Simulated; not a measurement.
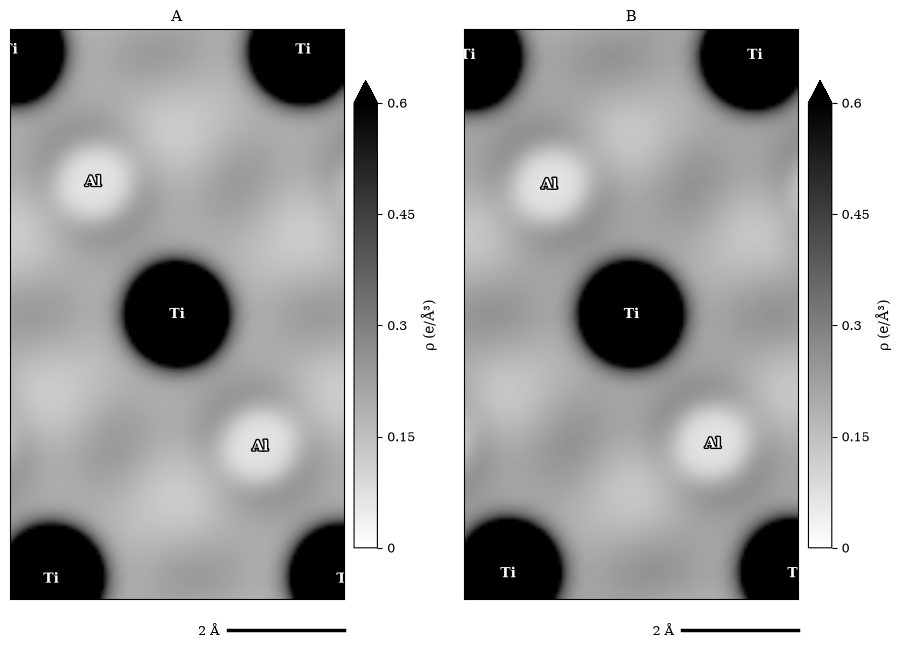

TiAl3. The valence charge density (pseudo) of two cells that differ in size, on the (001) plane of each (indices in the axes of the calculation cell), at one length scale and on one colour scale: A has 15.6 Å³ an atom and B 14.7.

All numbers below come from an electronic-structure code, Kohn-Sham DFT of a periodic cell, LDA, built-in PAW.

The density is the valence pseudo-density of a PAW calculation; it isn't the true density close to the nuclei.

### What changes from the larger cell to the smaller?

From the larger cell to the smaller, the shortest Ti–Al contact goes from 2.70 to 2.65 Å, and the density at its midpoint from 0.23 to 0.25 e/Å³; the pressure goes from −3.5 to 3.7 GPa.

Timing: of two timed runs behind this (LDA single point; inputs of 4 atoms), the shorter took 7 s of wall time and the longer 9.9 s, on one thread of Intel Xeon at 2.3 GHz. The hosts were shared with other jobs. The program was a development build.
